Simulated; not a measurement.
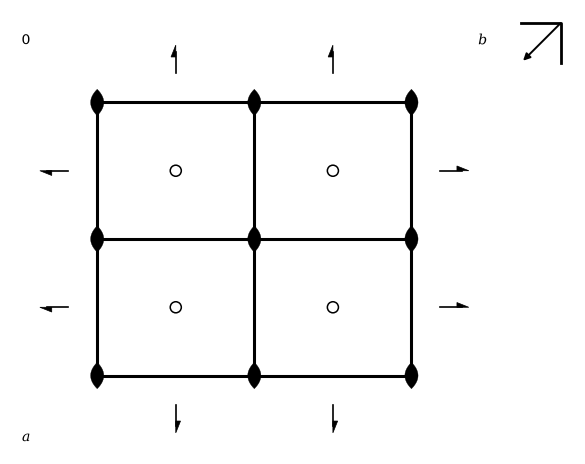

Symmetry elements of a space group, projected down c, computed from the operations of a computed or model structure of composition AlClO.

Symbols follow the International Tables: origin at the upper left, the third axis towards the viewer; heavy, dashed, dotted, dash-dotted and dash-dot-dot lines are mirror, in-plane glide, out-of-plane glide, diagonal (n; with arrows d) and double (e) glide planes seen edge on; arrows at the rim are 2 (full head) and 2₁ (half head) axes in the plane; the corner sign is a plane parallel to the page; fractions are heights. Handed screw axes carry their printed symbol instead of tails.

Which space group is it?

Answer. No. 59, Pmmn, origin choice 1; primitive orthorhombic, point group mmm, 8 general positions a cell.

List the elements shown.

Answer. 2 axes along c at (0, 0), (0, 1/2), (1/2, 0), (1/2, 1/2); inversion centres at (1/4, 1/4), (1/4, 3/4), (3/4, 1/4), (3/4, 3/4); mirror planes normal to a, at x = 0, 1/2; mirror planes normal to b, at y = 0, 1/2; an n glide plane normal to c at height 0; 2₁ axes along a at height 0; 2₁ axes along b at height 0. Heights repeat every half period; positions are (a, b) fractions, modulo 1.

Run time: the r2SCAN fixed-volume relaxation behind this (6 atoms in its input) took 98 s (wall time) on one thread of Arm Neoverse V1. The command was `dft run input.yaml --threads 1 --pin off --max-ram 2560MiB --backend cpu --events-out ev --progress --plain --runs-dir out`. The host was shared with other jobs. The program was a development build.
